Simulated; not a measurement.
# Ir: one change and its effect

System: Ir (Imm2, 8 atoms in the cell).
Method of run 1: DFT PBEsol, scalar-relativistic, plane waves, PAW, no spin polarisation.

The structure derives from an entry of the Crystallography Open Database. Text and figures count atoms from 1; the logs count them from 0 in places.

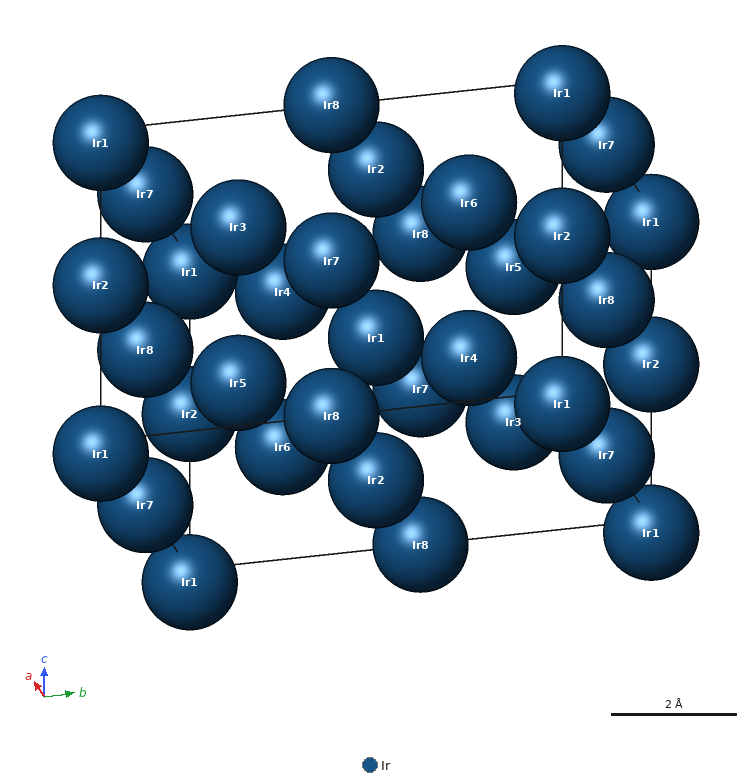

Fig. 1: The input geometry (spheres-only view of the cell 2 times as large as that of the calculation, set on its symmetry axes, seen at an oblique angle; atoms are numbered from 1 in the order of the input). An atom can appear more than once, as a periodic image.

The input, run 1:
```yaml
crystal:
  lattice:
    - [-3.8394, 3.8394, 0.0]
    - [-3.8394, 0.0, 3.8394]
    - [0.0, 3.8394, 3.8394]
  atoms:
    - { symbol: Ir, position: [0.0414385127, 0.0, 0.0] }
    - { symbol: Ir, position: [0.5, 0.0, 0.0] }
    - { symbol: Ir, position: [0.0, 0.5, 0.0] }
    - { symbol: Ir, position: [0.0, 0.0, 0.5] }
    - { symbol: Ir, position: [0.5, 0.5, 0.0] }
    - { symbol: Ir, position: [0.5, 0.0, 0.5] }
    - { symbol: Ir, position: [0.0, 0.5, 0.5] }
    - { symbol: Ir, position: [0.5, 0.5, 0.5] }
basis:
  ecutwfc: 420
kpoints:
  mp_grid: { grid: [12, 12, 12] }
hamiltonian:
  xc: pbesol
scf:
  occupations: { method: gaussian, width: 0.15 }
output:
  forces: true
  stress: true
  eigenvalues: true
```

Launched with:
```bash
dft run input.yaml --threads 2 --pin off --max-ram 5120MiB --backend cpu --events-out ev --progress --plain --runs-dir out
```

Hardware: 2 threads of AMD EPYC (Zen 3), 32 GiB of memory available, shared host.

Output, shortened to warnings, some set-up lines, iterations and results (run 1):
```
Basis set: ecut = 420 eV, 2229 PW (Γ), exchange–correlation on 80×80×80 points (8 copies of the dense FFT grid, shifted against one another)
Symmetry: 4 space group operations
k-points: 280 of 1728 (time reversal used)
Initial density: superposition of atomic densities (neutral atoms: chi_scale 0, normalization atom), corrected by the library's trained network
[...]
SCF iter   1: F=—  HF=-94391.912461 eV  |F-HF|=—  |Δ(HF+E_count)|=         —  Δρ=6.35e-3  dr2=2.21e-2  ethr=1.77e-3  ⟨swp⟩=5.0  Hψ=73026  notcnv=0  defer=81
SCF iter   2: F=—  HF=-94391.915063 eV  |F-HF|=—  |Δ(HF+E_count)|=   2.60e-3  Δρ=3.47e-3  dr2=6.31e-3  ethr=1.63e-5  ⟨swp⟩=2.0  Hψ=33421  notcnv=0  defer=84
SCF iter   3: F=—  HF=-94391.914836 eV  |F-HF|=—  |Δ(HF+E_count)|=   2.27e-4  Δρ=3.18e-4  dr2=9.23e-5  ethr=4.64e-6  ⟨swp⟩=2.0  Hψ=31649  notcnv=0  defer=84
SCF iter   4: F=—  HF=-94391.914837 eV  |F-HF|=—  |Δ(HF+E_count)|=   5.60e-7  Δρ=6.53e-5  dr2=6.20e-6  ethr=6.79e-8  ⟨swp⟩=2.0  Hψ=31546  notcnv=0  defer=84
SCF iter   5: F=—  HF=-94391.914836 eV  |F-HF|=—  |Δ(HF+E_count)|=   1.05e-6  Δρ=1.75e-5  dr2=4.13e-7  ethr=4.56e-9  ⟨swp⟩=2.0  Hψ=31703  notcnv=0  defer=84
SCF iter   6: F=-94391.914835 eV  HF=-94391.914835 eV  |F-HF|=1.08e-8  |Δ(HF+E_count)|=   8.50e-8  Δρ=3.51e-6  dr2=1.77e-8  ethr=7.35e-11  ⟨swp⟩=7.7  Hψ=81656  notcnv=0
SCF 1 converged in 6 iterations: F = -94391.914835 eV  dr2 = 1.77e-8
SCF converged after 6 iterations
Free energy (F): -94391.914835 eV
Harris-Foulkes:  -94391.914835 eV  (|F-HF|=1.08e-8)
Internal energy: -94391.829097 eV  (E = F + TS)
E sigma→0 (E₀):  -94391.871966 eV
Entropy (-TS):   -0.085739 eV (-10.717 meV/atom)
Fermi energy:    25.672074 eV
--- Per-component energies (eV) ---
  E_band       = -685.453739
  E_kinetic    = 4987.268838
  E_local      = -8584.530206  (includes V_loc(G=0)·N_el)
  E_nonlocal   = 606.827367
  E_hartree    = 3289.943121
  E_xc         = -2132.883492
  E_vxc        = -2398.739952  (∫ρ·V_xc dr)
  E_paw        = -72709.895647  (= ΣΔE_a)
  E_vpaw       = -1876.163066  (= ΣTr[D̂ρ^β])
  E_aug_tail   = 0.000440  (compensation charges beyond the density's cutoff)
  E_ewald      = -19850.681797
  E_core_change = 2.122278  (= ΣΔE_core)
  E_smearing   = -0.085739  (= −TS)
  E_closure    = 0.000000  (closes the sum)
  Σ components = -94391.914835   (vs F -94391.914835, Δ=0.00e0)
--- Forces (eV/Å), atoms counted from 1 ---
  atom   1  Ir     2.61519362    -2.61519362     0.00000000
  atom   2  Ir    -1.26206642     1.26206642     0.00000000
  atom   3  Ir    -0.50718507     0.09614325     0.48767520
  atom   4  Ir    -0.09614325     0.50718507     0.48767520
  atom   5  Ir    -0.09614325     0.50718507    -0.48767520
  atom   6  Ir    -0.50718507     0.09614325    -0.48767520
  atom   7  Ir    -0.02532808     0.02532808     0.00000000
  atom   8  Ir    -0.12113738     0.12113738     0.00000000
  max |Σ_I F_I| component: 5.12e-6 eV/Å
--- Stress (GPa, compression-positive) ---
        0.192749      -2.200597       0.000000
       -2.200597       0.192749       0.000000
        0.000000       0.000000      -0.793995
  P = ⅓ Tr σ = -0.1362 GPa (-1.362 kbar)
```

Run 2 used a changed input.

The two runs side by side:

| quantity | run 1 | run 2 |
| --- | --- | --- |
| outcome | converged | converged |
| free energy per atom (eV) | −11798.9894 | −11798.9197 |
| energy per atom, smearing taken to zero (eV) | −11798.9840 | −11798.9144 |
| gap on the mesh (eV) | 0.00 | 0.00 |
| pressure (GPa) | −0.14 | 3.14 |
| largest force (eV/Å) | 3.698 | 6.334 |
| SCF iterations | 6 | 6 |
| irreducible k-points | 280 | 280 |
| plane waves at Γ | 2229 | 2229 |
| wall time (shared host) | 60 s | 61 s |

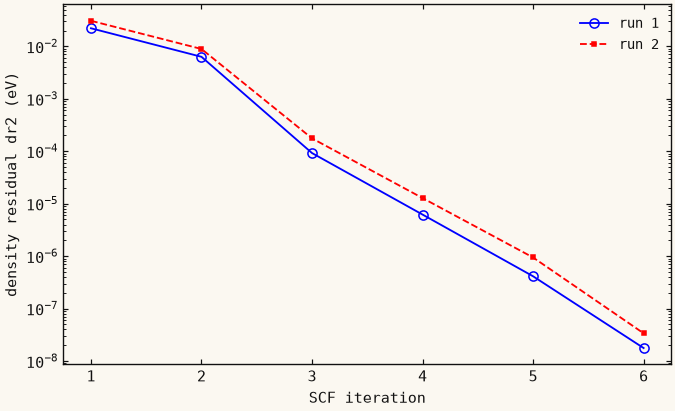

Fig. 2: Convergence of the two runs: density residual dr2 against the SCF iteration. Run 1 takes 6 iterations in all, and run 2 takes 6.

What was changed in the input?

The change (lines with − go, lines with + come):
```diff
-    - { symbol: Ir, position: [0.0414385127, 0.0, 0.0] }
+    - { symbol: Ir, position: [-0.0621577691, 0.0, 0.0] }
```

With the same functional and potentials, run 2 lies 69.6 meV per atom higher. The pressure goes from −0.14 to 3.14 GPa. The largest force goes from 3.698 to 6.334 eV/Å. The number of SCF iterations is the same.

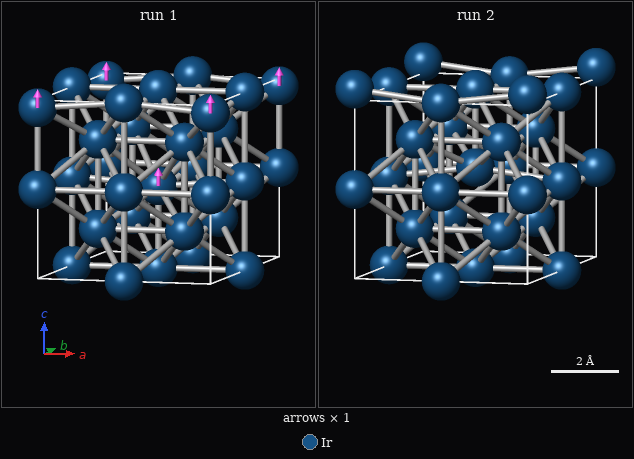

Fig. 3: The two input geometries at one scale (ball-and-stick view of the cell 2 times as large as that of the calculation, set on its symmetry axes, seen at an oblique angle). The pink arrows on the first give the shifts of the atoms relative to the cell, at true length. The atom that moves furthest is an Ir atom (0.56 Å). The cell stays as it was. Among the contacts that change: Ir–Ir 2.490 → 3.052 Å, Ir–Ir 2.940 → 2.377 Å, Ir–Ir 2.610 → 2.898 Å, Ir–Ir 2.834 → 2.563 Å.

Output, shortened to warnings, some set-up lines, iterations and results (run 2):
```
Basis set: ecut = 420 eV, 2229 PW (Γ), exchange–correlation on 80×80×80 points (8 copies of the dense FFT grid, shifted against one another)
Symmetry: 4 space group operations
k-points: 280 of 1728 (time reversal used)
Initial density: superposition of atomic densities (neutral atoms: chi_scale 0, normalization atom), corrected by the library's trained network
[...]
SCF iter   1: F=—  HF=-94391.357663 eV  |F-HF|=—  |Δ(HF+E_count)|=         —  Δρ=7.31e-3  dr2=3.07e-2  ethr=1.77e-3  ⟨swp⟩=5.0  Hψ=73745  notcnv=0  defer=92
SCF iter   2: F=—  HF=-94391.358720 eV  |F-HF|=—  |Δ(HF+E_count)|=   1.06e-3  Δρ=3.99e-3  dr2=8.90e-3  ethr=2.26e-5  ⟨swp⟩=2.0  Hψ=32848  notcnv=0  defer=94
SCF iter   3: F=—  HF=-94391.357905 eV  |F-HF|=—  |Δ(HF+E_count)|=   8.15e-4  Δρ=3.94e-4  dr2=1.76e-4  ethr=6.55e-6  ⟨swp⟩=2.0  Hψ=31579  notcnv=0  defer=94
SCF iter   4: F=—  HF=-94391.357884 eV  |F-HF|=—  |Δ(HF+E_count)|=   2.10e-5  Δρ=8.20e-5  dr2=1.28e-5  ethr=1.29e-7  ⟨swp⟩=2.0  Hψ=31466  notcnv=0  defer=94
SCF iter   5: F=—  HF=-94391.357886 eV  |F-HF|=—  |Δ(HF+E_count)|=   1.67e-6  Δρ=2.44e-5  dr2=9.43e-7  ethr=9.41e-9  ⟨swp⟩=2.0  Hψ=31640  notcnv=0  defer=94
SCF iter   6: F=-94391.357886 eV  HF=-94391.357886 eV  |F-HF|=2.02e-8  |Δ(HF+E_count)|=   2.17e-7  Δρ=4.64e-6  dr2=3.38e-8  ethr=7.35e-11  ⟨swp⟩=8.0  Hψ=82130  notcnv=0
SCF 1 converged in 6 iterations: F = -94391.357886 eV  dr2 = 3.38e-8
SCF converged after 6 iterations
Free energy (F): -94391.357886 eV
Harris-Foulkes:  -94391.357886 eV  (|F-HF|=2.02e-8)
Internal energy: -94391.273212 eV  (E = F + TS)
E sigma→0 (E₀):  -94391.315549 eV
Entropy (-TS):   -0.084674 eV (-10.584 meV/atom)
Fermi energy:    25.694685 eV
--- Per-component energies (eV) ---
  E_band       = -686.918363
  E_kinetic    = 4989.861202
  E_local      = -8653.001730  (includes V_loc(G=0)·N_el)
  E_nonlocal   = 607.620357
  E_hartree    = 3322.488801
  E_xc         = -2133.499841
  E_vxc        = -2399.547986  (∫ρ·V_xc dr)
  E_paw        = -72710.405734  (= ΣΔE_a)
  E_vpaw       = -1876.824564  (= ΣTr[D̂ρ^β])
  E_aug_tail   = 0.000442  (compensation charges beyond the density's cutoff)
  E_ewald      = -19816.458987
  E_core_change = 2.122278  (= ΣΔE_core)
  E_smearing   = -0.084674  (= −TS)
  E_closure    = 0.000000  (closes the sum)
  Σ components = -94391.357886   (vs F -94391.357886, Δ=0.00e0)
--- Forces (eV/Å), atoms counted from 1 ---
  atom   1  Ir    -4.47906846     4.47906846     0.00000000
  atom   2  Ir     2.44018988    -2.44018988     0.00000000
  atom   3  Ir     0.78826837    -0.11016112    -0.75329752
  atom   4  Ir     0.11016112    -0.78826837    -0.75329752
  atom   5  Ir     0.11016112    -0.78826837     0.75329752
  atom   6  Ir     0.78826837    -0.11016112     0.75329752
  atom   7  Ir     0.06506436    -0.06506436     0.00000000
  atom   8  Ir     0.17694326    -0.17694326     0.00000000
  max |Σ_I F_I| component: 1.20e-5 eV/Å
--- Stress (GPa, compression-positive) ---
        3.842070      -4.985184       0.000000
       -4.985184       3.842070       0.000000
        0.000000       0.000000       1.722934
  P = ⅓ Tr σ = 3.1357 GPa (31.357 kbar)
```

For both runs: Spin–orbit coupling is left out, which matters for Ir.
